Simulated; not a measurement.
A series of calculations on NiO2

## 1. Relaxation

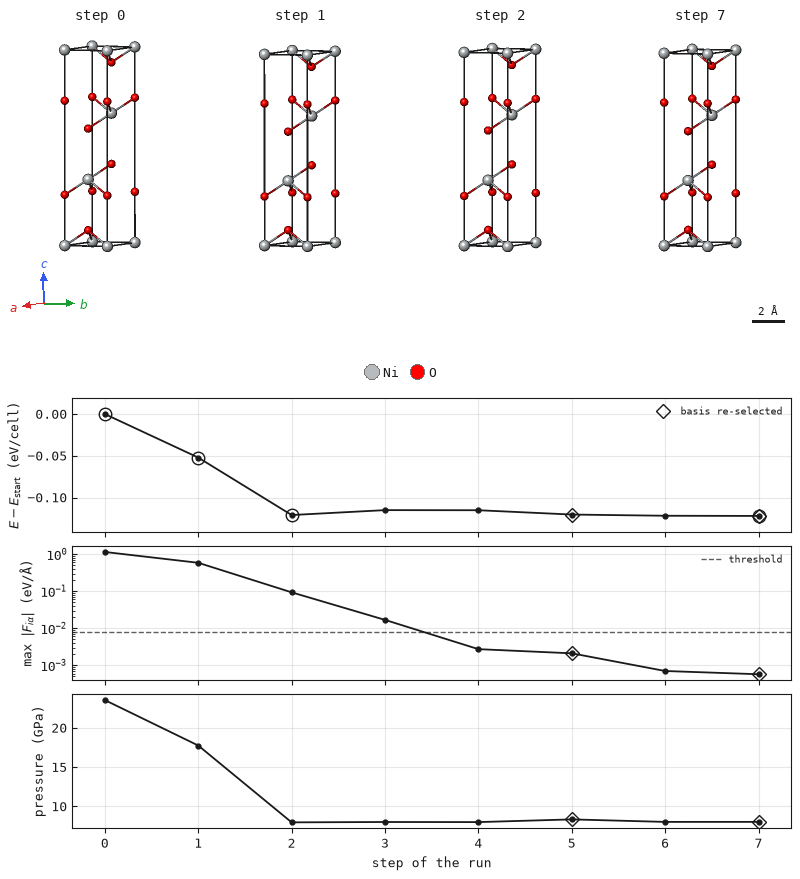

Frames of a relaxation of crystalline NiO₂ (set up in C2/m), marked on the history of the run. Style: ball-and-stick. Shown: the conventional cell (3 times the calculation's cell), from a free direction. Lengths and directions refer to the drawn axes.

Case: relaxed at 8 GPa.

Method: DFT PBE+D3(BJ), scalar-relativistic, plane waves, PAW.

The input:
```yaml
crystal:
  lattice:
    - [2.3623926239, -1.3640187464, -0.0034964354]
    - [2.3623926239, 1.3640187464, -0.0034964354]
    - [-1.5641101575, 0.0, 4.148882358]
  atoms:
    - { symbol: Ni, position: [0.0, 0.0, 0.0] }
    - { symbol: O, position: [0.7401107747, 0.7401107747, 0.2209985279] }
    - { symbol: O, position: [0.2598892253, 0.2598892253, 0.7790014721] }
basis:
  ecutwfc: 420
kpoints:
  mp_grid: { grid: [12, 12, 6] }
hamiltonian:
  xc: pbe
  dispersion: d3bj
scf:
  occupations: { method: gaussian, width: 0.02 }
output:
  forces: true
  stress: true
  eigenvalues: true
relax:
  adjacent_minimum: "off"
  f_tol: 0.008
  max_steps: 50
  cell: { stress_tol: 0.08, p_target: 8.0 }
```

Command:
```bash
dft run input.yaml --threads 1 --pin off --max-ram 1331MiB --backend cpu --events-out ev --progress --plain --runs-dir out
```

Question: What happens along the run?

Answer: The energy falls by 0.122 eV per cell of the calculation in 5 accepted moves (7 points after the start). With the target pressure of 8 GPa, the enthalpy E + pV changes by −89.8 meV per cell of the calculation. The largest force component goes from 1.2 to 0.00057 eV/Å. Pressure: 23.54 GPa at the start and 8.03 GPa at the end. At 2 points the geometry stayed and the basis and grid were re-selected for the new cell (energy shift of 5.2 meV per cell of the calculation at most each time). The largest moves relative to the cell, 0.039 Å, are those of O2 and O3. O2 goes along +c. Ni stays in place. The volume changes by +2.4 %, with a = b 2.728 → 2.784 Å (+2.1 %), c 12.440 → 12.231 Å (−1.7 %). Among the contacts that change: Ni1–O2 1.822 → 1.862 Å. The space group stays R-3m (No. 166). The run took of the order of 100 core-seconds on a shared host. Energy changes below include the shifts from bases selected anew. From step 0 to 1: O atoms move most (0.03 Å), volume −0.6 %, energy −52.2 meV per cell of the calculation. From step 1 to 2: volume +3.5 %, energy −68.8 meV per cell of the calculation. From step 2 to 7: volume −0.4 %, energy −1.1 meV per cell of the calculation.

| step | E − E(0), meV/atom | largest force component, eV/Å | pressure, GPa | volume, Å³/atom | note |
| --- | --- | --- | --- | --- | --- |
| 0 | 0.00 | 1.1537 | 23.54 | 8.908 |  |
| 1 | -17.38 | 0.5886 | 17.76 | 8.855 |  |
| 2 | -40.33 | 0.0936 | 7.97 | 9.163 |  |
| 3 | -38.37 | 0.0169 | 8.02 | 9.113 |  |
| 4 | -38.41 | 0.0027 | 8.00 | 9.113 |  |
| 5 | -40.13 | 0.0021 | 8.35 | 9.113 | same geometry, new basis |
| 6 | -40.62 | 0.0007 | 8.03 | 9.124 |  |
| 7 | -40.69 | 0.0006 | 8.03 | 9.124 | same geometry, new basis |

## 2. Relaxation

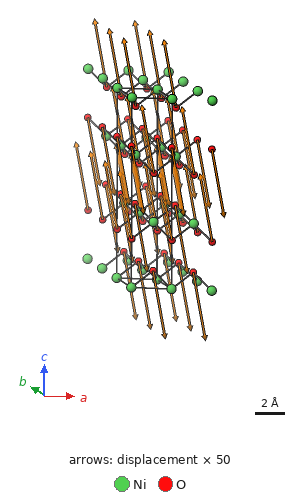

A relaxation of solid NiO₂ (set up in C2/m) (coarse preliminary run). The starting structure is drawn; orange arrows show the displacements (the part carried along by the change of the cell is left out), 50 times their true length.

Style: ball-and-stick. Shown: the conventional cell (3 times the calculation's cell), repeated 2 × 3 × 1 with one cell outlined, from a free direction. Lengths and directions refer to the drawn axes.

Computed with DFT PBE+D3(BJ), scalar-relativistic, plane waves, PAW. Settings: plane-wave cutoff 420 eV; k-point mesh 8 × 8 × 4; occupations gaussian; smearing width 0.1 eV; no spin polarisation; cell and atoms relaxed; force threshold 0.05 eV/Å; at most 80 steps.

> Atoms of which element are displaced furthest, and by how much?

Oxygen: up to 0.098 Å, against 0.000 Å for nickel.

> Describe the change and its energy.

After 3 accepted moves (4 points after the start) the energy has fallen by 0.192 eV per cell of the calculation. Largest force component: 1.7 eV/Å at the start, 0.022 eV/Å at the end. Pressure: −12.13 GPa at the start and −0.22 GPa at the end. The SCF was repeated once at an unchanged geometry on a basis and grid sized afresh for the cell, which shifted the energy by 1.2 meV per cell of the calculation at most. The largest moves relative to the cell, 0.098 Å, are those of O atoms. Ni stays in place. Cell: a = b 2.815 → 2.814 Å (0.0 %), c 13.576 → 13.484 Å (−0.7 %). Volume −0.8 %. Some distances before and after: Ni–O 1.952 → 1.879 Å, Ni–O 1.922 → 1.878 Å. Among the angles between lasting bonds that change: O–Ni–O 93.2° → 97.0°, Ni–O–Ni 93.2° → 97.0°, O–Ni–O 86.8° → 83.0°.

## 3. A change

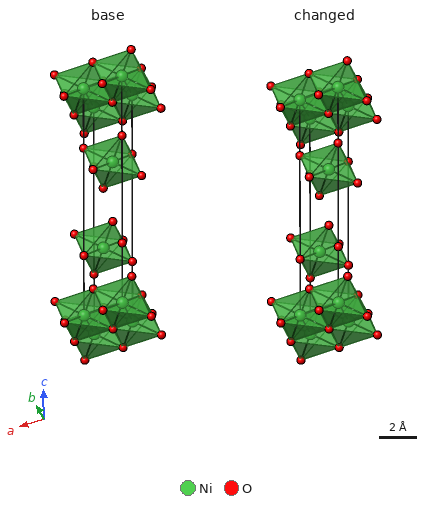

Left: crystalline NiO$_{2}$ (set up in C2/m). Right: the same structure after one change, at the same scale. Style: polyhedral. Shown: the conventional cell (3 times the calculation's cell), from a free direction. Lengths and directions refer to the drawn axes.

Computed with DFT PBE+D3(BJ), scalar-relativistic, plane waves, PAW. Set-up: plane-wave cutoff 420 eV; k-point mesh 12 × 12 × 6; occupations gaussian; smearing width 0.02 eV; no spin polarisation.

The crystal is put under a hydrostatic pressure of 3 GPa. Cell and atoms are relaxed at that pressure.

Question: How do the computed properties respond?

Answer: Energy change: +4.7 meV per atom. The pressure goes from 0.0 to 3.0 GPa. Cell: a = b 2.814 → 2.802 Å (−0.4 %), c 13.444 → 12.776 Å (−5.0 %), α 90.2° → 90.1°, β 89.8° → 89.9°. Volume −5.8 %. The largest moves relative to the cell, 0.046 Å, are those of O atoms. Ni stays in place. Some distances before and after: Ni–O 1.878 → 1.871 Å. The space group (tolerance 0.01 Å) goes from C2/m (No. 12) to R-3m (No. 166).

## 4. Series

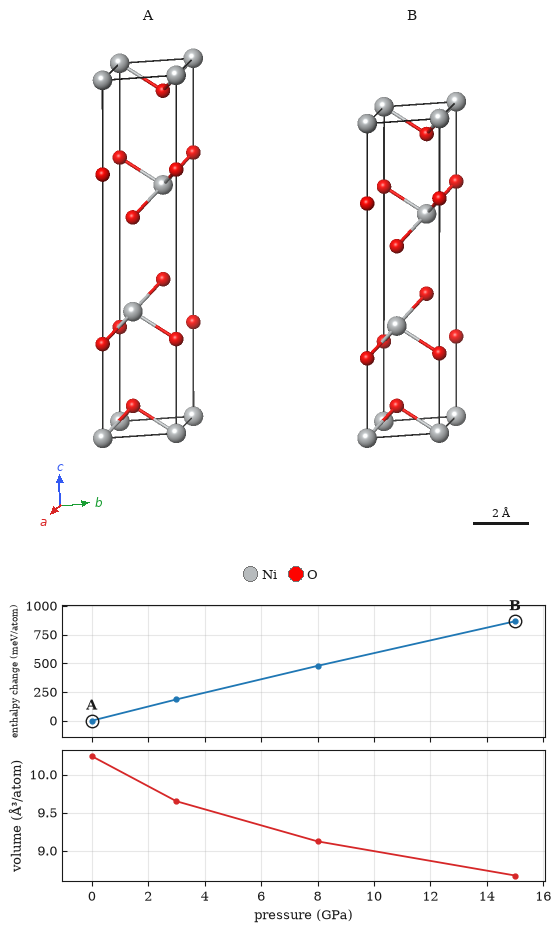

Members of a series of calculations on a crystal of NiO$_{2}$ (set up in C2/m), marked on the first curve. A ball-and-stick model of the conventional cell (3 times the calculation's cell), seen slightly off an axis. Lengths and directions refer to the drawn axes.

Computed with DFT PBE+D3(BJ), scalar-relativistic, plane waves, PAW. (plane-wave cutoff 420 eV; occupations gaussian; smearing width 0.02 eV; no spin polarisation) The k-mesh is chosen for each cell (12×12×6, 12×12×12).

How does the crystal respond to pressure?

The structure is relaxed at several pressures. A (pressure 0.0 GPa): enthalpy change 0.0 meV/atom, volume 10.24 Å³ per atom. B (pressure 15.0 GPa): enthalpy change 866 meV/atom, volume 8.68 Å³ per atom. The rest compares A with B. The drawn cell changes as follows: a = b 2.814 → 2.763 Å (−1.8 %), c 13.444 → 11.807 Å (−12.2 %), α 90.2° → 90.0°, β 89.8° → 90.0°; the volume changes by −15.3 %. Some distances before and after: Ni–O 1.878 → 1.851 Å.

Hardware used for the timed runs behind this: one thread (processor not recorded). The program was a development build.
